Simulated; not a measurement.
# Single-point calculation of TiSn15O32 (charge +1) (part 2 of 2)

TiSn15O32 (defect cell, 48 atoms in the cell, total charge +1); DFT, PBE, plane waves, PAW, spin-polarised; cutoff 420 eV, 1×1×1 k-mesh, Gaussian smearing of 0.01 eV, collinear spins. The structure derives from a Materials Project entry. Some settings of this run were made unusual or wrong on purpose.

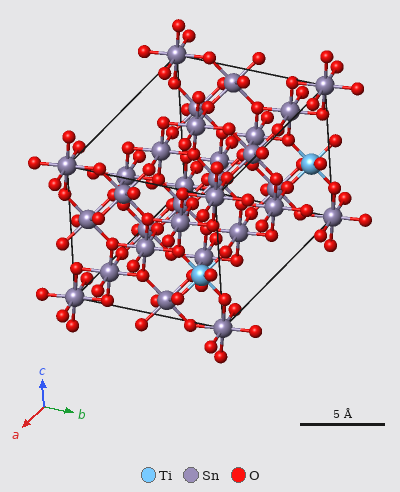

Figure 1. The input geometry (ball-and-stick view of the cell of the calculation, seen at an oblique angle; bonded neighbours outside the cell are drawn too).

### Output, continued
```
--- Forces (eV/Å), atoms counted from 1 ---
  atom   1  Ti    -0.00000000     0.00000000     0.00000000
  atom   2  Sn     0.00000000    -0.00000000     0.13404685
  atom   3  Sn     0.00000000    -0.00000000     0.00000000
  atom   4  Sn     0.00000000    -0.00000000    -0.13404685
  atom   5  Sn     0.00000000    -0.00000000     0.00000000
  atom   6  Sn    -0.00000000     0.00000000    -0.00000000
  atom   7  Sn    -0.00000000     0.00000000    -0.00000000
  atom   8  Sn    -0.00000000     0.00000000    -0.00000000
  atom   9  Sn    -0.05059955     0.05059955    -0.24394623
  atom  10  Sn    -0.05059955     0.05059955     0.24394623
  atom  11  Sn     0.05059955    -0.05059955    -0.24394623
  atom  12  Sn     0.05059955    -0.05059955     0.24394623
  atom  13  Sn     0.06240292     0.06240292    -0.22550810
  atom  14  Sn     0.06240292     0.06240292     0.22550810
  atom  15  Sn    -0.06240292    -0.06240292    -0.22550810
  atom  16  Sn    -0.06240292    -0.06240292     0.22550810
  atom  17  O      0.06773818    -0.06773818    -0.00000000
  atom  18  O      0.01532619    -0.01532619    -0.05559640
  atom  19  O     -0.05062942     0.05062942     0.00000000
  atom  20  O      0.01532619    -0.01532619     0.05559640
  atom  21  O     -0.02910369     0.00237036    -0.00000000
  atom  22  O     -0.04493201     0.04493201     0.00000000
  atom  23  O     -0.00237036     0.02910369    -0.00000000
  atom  24  O     -0.04493201     0.04493201     0.00000000
  atom  25  O     -0.06773818     0.06773818    -0.00000000
  atom  26  O     -0.01532619     0.01532619    -0.05559640
  atom  27  O      0.05062942    -0.05062942     0.00000000
  atom  28  O     -0.01532619     0.01532619     0.05559640
  atom  29  O      0.02910369    -0.00237036    -0.00000000
  atom  30  O      0.04493201    -0.04493201     0.00000000
  atom  31  O      0.00237036    -0.02910369    -0.00000000
  atom  32  O      0.04493201    -0.04493201     0.00000000
  atom  33  O      0.04869012     0.04869012     0.21551741
  atom  34  O      0.04869012     0.04869012    -0.21551741
  atom  35  O      0.00200828     0.00200828     0.13793133
  atom  36  O      0.00200828     0.00200828    -0.13793133
  atom  37  O     -0.00593847    -0.00940138     0.10588285
  atom  38  O     -0.00593847    -0.00940138    -0.10588285
  atom  39  O     -0.00940138    -0.00593847     0.10588285
  atom  40  O     -0.00940138    -0.00593847    -0.10588285
  atom  41  O     -0.04869012    -0.04869012     0.21551741
  atom  42  O     -0.04869012    -0.04869012    -0.21551741
  atom  43  O     -0.00200828    -0.00200828     0.13793133
  atom  44  O     -0.00200828    -0.00200828    -0.13793133
  atom  45  O      0.00593847     0.00940138     0.10588285
  atom  46  O      0.00593847     0.00940138    -0.10588285
  atom  47  O      0.00940138     0.00593847     0.10588285
  atom  48  O      0.00940138     0.00593847    -0.10588285
  max |Σ_I F_I| component: 6.94e-17 eV/Å
--- Band table (eV) ---
  k-point 0 ↑: bands = ["-48.4248", "-24.6931", "-24.6417", "-24.5673", "-12.3640", "-12.3525", "-12.3315", "-12.2218", "-12.1630", "-12.1569", "-12.1018", "-12.0983", "-12.0960", "-12.0283", "-11.9578", "-11.9561", "-11.9432", "-11.9285", "-11.9012", "-11.8977", "-11.8969", "-11.8925", "-11.8860", "-11.8831", "-11.7276", "-11.6602", "-11.5711", "-11.5700", "-11.5440", "-11.5404", "-11.5400", "-11.5366", "-11.5351", "-11.5343", "-11.5236", "-11.5204", "-11.5203", "-11.5037", "-11.4970", "-11.4632",
      "-11.4604", "-11.4560", "-11.4497", "-11.4426", "-11.4361", "-11.4320", "-11.4313", "-11.4290", "-11.4230", "-11.4179", "-11.4095", "-11.4081", "-11.4021", "-11.3954", "-11.3954", "-11.3895", "-11.3878", "-11.3843", "-11.3836", "-11.3832", "-11.3832", "-11.3827", "-11.3791", "-11.3774", "-11.3751", "-11.3750", "-11.3693", "-11.3644", "-11.3634", "-11.3602", "-11.3558", "-11.3533", "-11.3521", "-11.3403", "-11.3345", "-11.3288", "-11.3182", "-11.3167", "-11.3050", "-9.6828",
      "-9.6209", "-9.3820", "-9.3345", "-9.3223", "-9.2174", "-8.7625", "-8.7543", "-8.6856", "-8.6614", "-8.5703", "-8.3631", "-8.3448", "-8.3066", "-8.1255", "-7.8549", "-7.7797", "-7.7613", "-7.7542", "-7.7533", "-7.6922", "-7.6664", "-7.6431", "-7.4918", "-7.4591", "-7.3930", "-7.3670", "-7.2232", "-7.1095", "-6.9335", "-6.9255", "-6.9179", "0.7612", "0.8336", "1.7512", "1.7517", "1.8307", "1.8479", "1.8769", "1.9154", "1.9754",
      "2.1035", "2.1788", "2.2149", "2.3075", "3.2479", "3.3153", "3.3852", "3.4053", "3.5278", "4.0858", "4.2875", "4.5494", "4.5580", "4.6041", "4.6201", "4.6919", "4.6977", "4.7258", "4.7608", "4.9588", "5.0110", "5.0167", "5.1814", "5.1923", "5.2070", "5.2594", "5.3522", "5.4939", "5.5070", "5.5687", "5.5870", "5.5992", "5.6201", "5.6349", "5.6780", "5.7056", "5.7448", "5.7845", "5.7888", "5.8248",
      "5.8518", "5.9859", "5.9919", "6.0557", "6.0965", "6.1097", "6.1426", "6.1578", "6.5115", "6.5147", "6.5694", "6.6201", "6.6807", "6.6985", "6.7983", "6.8542", "6.8922", "7.0048", "7.3517", "7.3612", "7.4032", "7.4690", "7.4903", "7.5054", "7.5185", "7.5224", "7.5448", "7.6339", "7.6447", "7.6573", "7.6604", "7.6867", "7.6990", "7.7050", "7.7225", "7.7529", "7.7794", "7.7977", "7.8023", "7.8179",
      "7.8323", "7.8748", "7.9266", "7.9355", "7.9382", "8.0270", "8.1008", "10.9098", "11.4273", "11.4677", "11.8122", "11.9174", "12.4488", "12.5012", "12.5017", "12.5410", "12.9191", "13.0656", "13.1779", "13.4116", "13.6901", "14.2098", "14.4305", "14.4308", "14.6243", "14.7759", "14.8252", "15.4185", "15.4538", "15.4666", "15.5966", "16.2339", "16.2386", "16.3475", "16.4348", "16.6798", "16.7013", "16.7686", "16.8148", "16.9638",
      "17.0250", "17.1064", "17.1578", "17.3422", "17.4968", "18.4854", "18.6563", "18.7644", "18.7648", "18.7866", "18.9700", "19.0022", "19.0287", "19.0417", "19.0851", "19.1500"]
  k-point 0 ↓: bands = ["-48.4490", "-24.7122", "-24.6652", "-24.5973", "-12.3574", "-12.3475", "-12.3255", "-12.2144", "-12.1603", "-12.1498", "-12.0977", "-12.0949", "-12.0912", "-12.0229", "-11.9579", "-11.9492", "-11.9385", "-11.9215", "-11.8972", "-11.8952", "-11.8920", "-11.8893", "-11.8864", "-11.8785", "-11.7224", "-11.6578", "-11.5715", "-11.5704", "-11.5444", "-11.5410", "-11.5406", "-11.5370", "-11.5355", "-11.5342", "-11.5237", "-11.5211", "-11.5208", "-11.5041", "-11.4977", "-11.4635",
      "-11.4611", "-11.4566", "-11.4504", "-11.4428", "-11.4365", "-11.4325", "-11.4319", "-11.4297", "-11.4236", "-11.4186", "-11.4103", "-11.4087", "-11.4026", "-11.3961", "-11.3961", "-11.3901", "-11.3886", "-11.3852", "-11.3844", "-11.3839", "-11.3839", "-11.3834", "-11.3798", "-11.3782", "-11.3758", "-11.3758", "-11.3701", "-11.3652", "-11.3642", "-11.3610", "-11.3561", "-11.3538", "-11.3525", "-11.3411", "-11.3354", "-11.3297", "-11.3189", "-11.3173", "-11.3056", "-9.6323",
      "-9.6025", "-9.3540", "-9.2995", "-9.2797", "-9.1648", "-8.7321", "-8.7247", "-8.6396", "-8.5838", "-8.5206", "-8.3618", "-8.2905", "-8.2549", "-8.0507", "-7.7887", "-7.7525", "-7.7495", "-7.7243", "-7.6884", "-7.6647", "-7.5993", "-7.5921", "-7.4574", "-7.4131", "-7.3329", "-7.3251", "-7.1990", "-7.0658", "-6.9010", "-6.8985", "-6.8920", "0.7662", "0.8433", "1.7606", "1.7649", "1.8381", "1.8578", "1.8874", "1.9228", "1.9852",
      "2.1161", "2.1889", "2.2283", "2.3188", "3.2568", "3.3259", "3.4026", "3.4194", "3.5454", "4.1017", "4.3029", "4.5670", "4.5742", "4.6179", "4.6410", "4.7135", "4.7135", "4.7741", "4.7854", "4.9867", "5.0431", "5.0581", "5.1964", "5.2183", "5.2196", "5.3055", "5.3664", "5.5024", "5.5944", "5.6048", "5.6108", "5.6167", "5.6528", "5.6632", "5.6936", "5.7296", "5.7827", "5.8027", "5.8090", "5.8696",
      "5.8995", "6.0038", "6.0139", "6.0669", "6.1402", "6.1733", "6.1874", "6.2073", "6.5391", "6.5869", "6.6072", "6.6398", "6.7508", "6.7562", "6.8806", "6.8871", "6.9407", "7.0490", "7.3678", "7.3763", "7.4295", "7.5759", "7.5808", "7.5830", "7.5849", "7.6130", "7.6282", "7.6670", "7.7334", "7.7448", "7.7617", "7.7629", "7.7771", "7.7923", "7.8059", "7.8061", "7.8145", "7.8487", "7.8555", "7.8589",
      "7.8631", "7.9427", "8.0092", "8.0093", "8.0406", "8.1501", "8.1751", "10.8982", "11.4247", "11.4687", "11.8315", "11.9288", "12.4695", "12.5234", "12.5238", "12.5543", "12.9318", "13.0756", "13.1903", "13.4120", "13.7044", "14.2197", "14.4410", "14.4434", "14.6355", "14.7863", "14.8363", "15.4310", "15.4616", "15.4754", "15.6055", "16.2427", "16.2459", "16.3579", "16.4454", "16.6879", "16.7104", "16.7764", "16.8397", "16.9928",
      "17.0339", "17.1156", "17.1825", "17.3453", "17.5260", "18.5009", "18.6614", "18.7675", "18.7767", "18.7941", "18.9929", "19.0158", "19.0334", "19.0523", "19.0914", "19.1618"]
```

This output came from the following input.

### The input
```yaml
crystal:
  lattice:
    - [-4.827190347, -4.827190347, -6.4763044993]
    - [4.827190347, -4.827190347, 6.4763044993]
    - [-4.827190347, 4.827190347, 6.4763044993]
  atoms:
    - { symbol: Ti, position: [0.0, 0.875, 0.375], spin: 3.0 }
    - { symbol: Sn, position: [0.0, 0.122965573, 0.622965573] }
    - { symbol: Sn, position: [0.0, 0.375, 0.875] }
    - { symbol: Sn, position: [0.0, 0.627034427, 0.127034427] }
    - { symbol: Sn, position: [0.5, 0.875, 0.875] }
    - { symbol: Sn, position: [0.5, 0.125, 0.125] }
    - { symbol: Sn, position: [0.5, 0.375, 0.375] }
    - { symbol: Sn, position: [0.5, 0.625, 0.625] }
    - { symbol: Sn, position: [0.0, 0.5021596406, 0.499038996] }
    - { symbol: Sn, position: [0.0, 0.750961004, 0.7478403594] }
    - { symbol: Sn, position: [1.0, -0.000961004, 1.0021596406] }
    - { symbol: Sn, position: [1.0, 0.2478403594, 0.250961004] }
    - { symbol: Sn, position: [0.501636177, 0.5012702099, 1.0012702099] }
    - { symbol: Sn, position: [0.501636177, 0.7503659671, 0.2503659671] }
    - { symbol: Sn, position: [0.498363823, -0.0003659671, 0.4996340329] }
    - { symbol: Sn, position: [0.498363823, 0.2487297901, 0.7487297901] }
    - { symbol: O, position: [0.0, 0.7267353245, 0.5232646755] }
    - { symbol: O, position: [0.0, 0.9719179716, 0.7780040201] }
    - { symbol: O, position: [0.0, 0.2206121788, 0.0293878212] }
    - { symbol: O, position: [0.0, 0.4719959799, 0.2780820284] }
    - { symbol: O, position: [0.4962565045, 0.7201281479, 0.0261283566] }
    - { symbol: O, position: [0.5, 0.9714845118, 0.2785154882] }
    - { symbol: O, position: [0.5037434955, 0.2238716434, 0.5298718521] }
    - { symbol: O, position: [0.5, 0.4714845118, 0.7785154882] }
    - { symbol: O, position: [0.0, 0.0232646755, 0.2267353245] }
    - { symbol: O, position: [0.0, 0.2780040201, 0.4719179716] }
    - { symbol: O, position: [0.0, 0.5293878212, 0.7206121788] }
    - { symbol: O, position: [0.0, 0.7780820284, 0.9719959799] }
    - { symbol: O, position: [0.5037434955, 0.0298718521, 0.7238716434] }
    - { symbol: O, position: [0.5, 0.2785154882, 0.9714845118] }
    - { symbol: O, position: [0.4962565045, 0.5261283566, 0.2201281479] }
    - { symbol: O, position: [0.5, 0.7785154882, 0.4714845118] }
    - { symbol: O, position: [0.1882686779, 0.8511600815, 0.3511600815] }
    - { symbol: O, position: [0.1882686779, 0.0871085964, 0.5871085964] }
    - { symbol: O, position: [0.193451288, 0.3458242264, 0.8458242264] }
    - { symbol: O, position: [0.193451288, 0.5976270616, 0.0976270616] }
    - { symbol: O, position: [0.6937275825, 0.845715535, 0.8481314594] }
    - { symbol: O, position: [0.6937275825, 0.0955961231, 0.0980120476] }
    - { symbol: O, position: [0.6937275825, 0.3481314594, 0.345715535] }
    - { symbol: O, position: [0.6937275825, 0.5980120476, 0.5955961231] }
    - { symbol: O, position: [0.8117313221, 0.6628914036, 0.1628914036] }
    - { symbol: O, position: [0.8117313221, 0.8988399185, 0.3988399185] }
    - { symbol: O, position: [0.806548712, 0.1523729385, 0.6523729384] }
    - { symbol: O, position: [0.806548712, 0.4041757735, 0.9041757736] }
    - { symbol: O, position: [0.3062724175, 0.6544038769, 0.6519879525] }
    - { symbol: O, position: [0.3062724175, 0.904284465, 0.9018685406] }
    - { symbol: O, position: [0.3062724175, 0.1519879524, 0.1544038769] }
    - { symbol: O, position: [0.3062724175, 0.4018685406, 0.404284465] }
  host:
    lattice:
      - [4.827190347, 0.0, 0.0]
      - [0.0, 4.827190347, 0.0]
      - [0.0, 0.0, 3.2381522497]
    atoms:
      - { symbol: Sn, position: [0.5, 0.5, 0.5] }
      - { symbol: Sn, position: [0.0, 0.0, 0.0] }
      - { symbol: O, position: [0.1934234766, 0.8065765234, 0.5] }
      - { symbol: O, position: [0.8065765234, 0.1934234766, 0.5] }
      - { symbol: O, position: [0.3065765234, 0.3065765234, 0.0] }
      - { symbol: O, position: [0.6934234766, 0.6934234766, 0.0] }
total_charge: 1
basis:
  ecutwfc: 420
  xc_grid: 2
kpoints:
  mp_grid: { grid: [1, 1, 1], shift: [0.5, 0.5, 0.5] }
hamiltonian:
  xc: pbe
scf:
  occupations: { method: gaussian, width: 0.01 }
  max_iter: 50
output:
  forces: true
  eigenvalues: true
magnetization:
  spin_polarized: true
```

Run as:
```bash
dft run input.yaml --threads 4 --pin off --max-ram 6144MiB --backend cpu --events-out ev --progress --plain --runs-dir out
```

### What the run reported

```json
{"quantity": "outcome", "value": "converged"}
{"quantity": "electrons treated", "value": "413"}
{"quantity": "free energy", "value": "−111031.6725 eV"}
{"quantity": "Fermi energy", "value": "8.163 eV"}
{"quantity": "gap on the k-point mesh", "value": "0.03 eV"}
{"quantity": "net moment of the cell", "value": "1.00 μB"}
{"quantity": "integrated absolute moment", "value": "1.17 μB"}
{"quantity": "largest force (length of the vector)", "value": "0.254 eV/Å"}
{"quantity": "hardware", "value": "4 threads of Intel Xeon (Granite Rapids), 64 GiB of memory available, shared host"}
{"quantity": "wall time", "value": "13 s (CPU time 44 s)"}
{"quantity": "peak memory", "value": "1.7 GiB"}
```

### What went wrong

This input holds a deliberate fault: one k-point for a small cell (`kpoints.mp_grid.grid`). One point cannot sample the zone of a small cell. The run converged all the same; its numbers are those of the faulty input and shouldn't be used.
